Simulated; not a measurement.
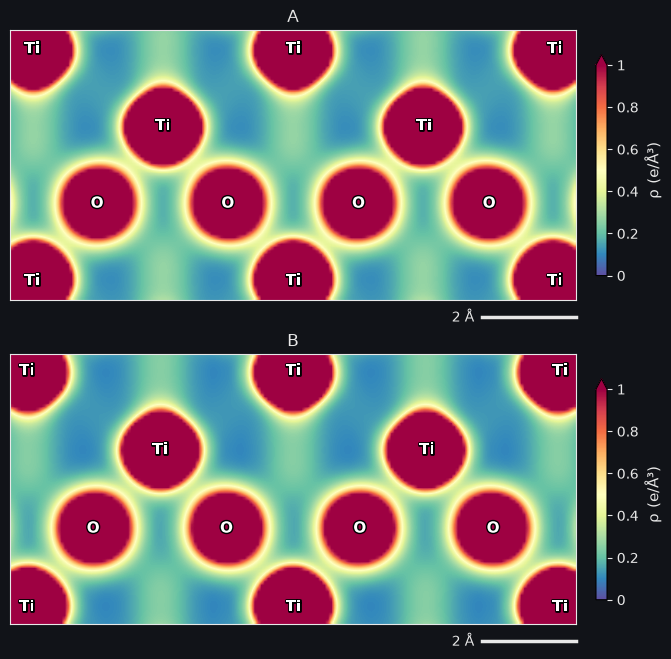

TiO. The valence charge density (pseudo) of two cells that differ in size, on the (110) plane of each (indices in the axes of the calculation cell), at one length scale and on one colour scale: B has 10.2 Å³ an atom and A 9.6.

Space group P6₃/mmc; a cell that goes back to a database of computed crystals (as listed there, or changed since), not necessarily the ambient phase.

The calculation used an electronic-structure code, Kohn-Sham DFT of a periodic cell, r2SCAN, built-in PAW.

Core electrons are frozen (PAW), and the valence fields are smoothed inside the atomic spheres.

### What changes from the larger cell to the smaller?

From the larger cell to the smaller, the shortest Ti–O contact goes from 2.18 to 2.14 Å, and the density at its midpoint from 0.37 to 0.41 e/Å³; the pressure goes from −13 to −0.5 GPa.

Timing: of two timed runs behind this (r2SCAN single point; inputs of 4 atoms), the shorter took 4.7 s of wall time and the longer 5.2 s, on 2 threads of Arm Neoverse V1. The hosts were shared, so the times are rough. The program was a development build.
